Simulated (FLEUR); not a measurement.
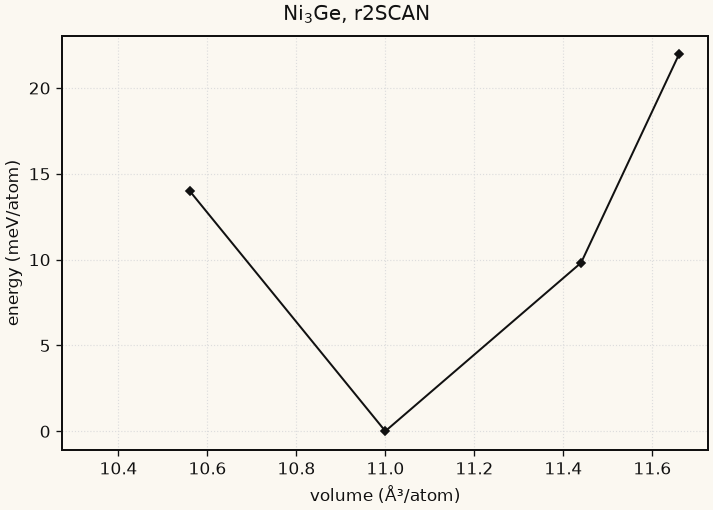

The plot gives the computed energy against volume for Ni₃Ge, space group Pm-3m (No. 221).

Cell as given: a = 3.530 Å, b = 3.530 Å, c = 3.530 Å, α = 90.00°, β = 90.00°, γ = 90.00°; 4 atoms.

Method: all-electron LAPW DFT, collinear spins; energies at scaled volumes of the given cell, shape and fractions fixed, counted from the fit's minimum, third-order Birch-Murnaghan fit (FLEUR MaX-R8.1 (later development tree)). Level: r2SCAN, collinear spin.

k mesh 8×8×8; occupations Fermi–Dirac; smearing width 0.05 eV; potentials all electron; program settings basis FLAPW, kmax 4.62 1/bohr.

The point at volume 10.34 Å³/atom is left out of the plot. What does the calculation give there?

```
volume (Å³/atom)  energy (meV/atom)
           10.34              31.86
```
